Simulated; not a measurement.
System: Ge, space group Ia-3 (No. 206).

Structure:
```xyz
8
Lattice="-3.4697 3.4697 3.4697 3.4697 -3.4697 3.4697 3.4697 3.4697 -3.4697" Properties=species:S:1:pos:R:3 pbc="T T T"
Ge    1.0265    4.4961   -1.0265
Ge   -1.0265    1.0265    4.4961
Ge    4.4961   -1.0265    1.0265
Ge    2.4432    2.4432    2.4432
Ge   -1.0265    2.4432    1.0265
Ge    1.0265   -1.0265    2.4432
Ge    2.4432    1.0265   -1.0265
Ge    1.0265    1.0265    1.0265
```

Method: one atom of a crystal moved along a line, all else fixed, by plane-wave density functional theory with PAW datasets, free energies less that of the undisturbed cell; scalar-relativistic. Level: PBEsol, no spin polarisation.

- wave cutoff: 420 eV
- k mesh: 8×8×8
- occupations: Gaussian
- smearing width: 0.15 eV
- k shift: (0, 0, 0) (mesh steps)
- start: relaxed
- moved atom: 1
- direction: (0.5774, 0.5774, −0.5774) (Cartesian unit vector)

Predict the energy change against displacement. The displacement takes the values −0.20, −0.16, −0.12, −0.04, 0.00, 0.08, 0.12, 0.16, 0.20 Å.

The energy rises on both sides of the starting structure, which is therefore the lowest of these points. The energy change is 0.0975 eV/cell at displacement −0.20 Å and 0.1991 eV/cell at 0.20 Å; the lowest computed point is at displacement 0.00 Å (0.0000 eV/cell). The harmonic force constant k (E = k x²/2 near the start) is 7.21 eV/Å².

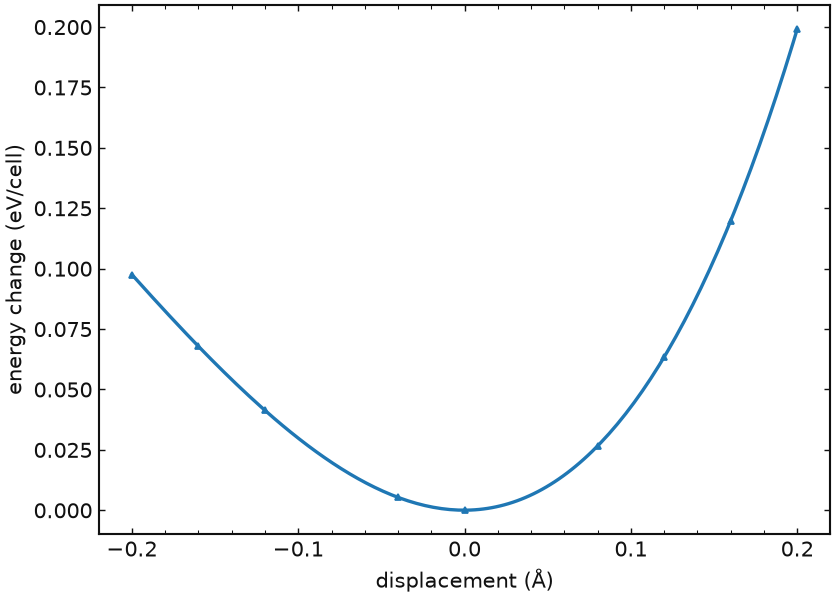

Cost: 9 of the runs behind this (PBEsol single point; inputs of 8 atoms) needed 11 to 63 s of wall time each (median 44 s), on 2 threads of Arm Neoverse V2. Launch command: `dft run input.yaml --threads 2 --pin off --max-ram 5120MiB --backend cpu --events-out ev --progress --plain --runs-dir out`. The hosts were shared, so the times are rough. The program was a development build.
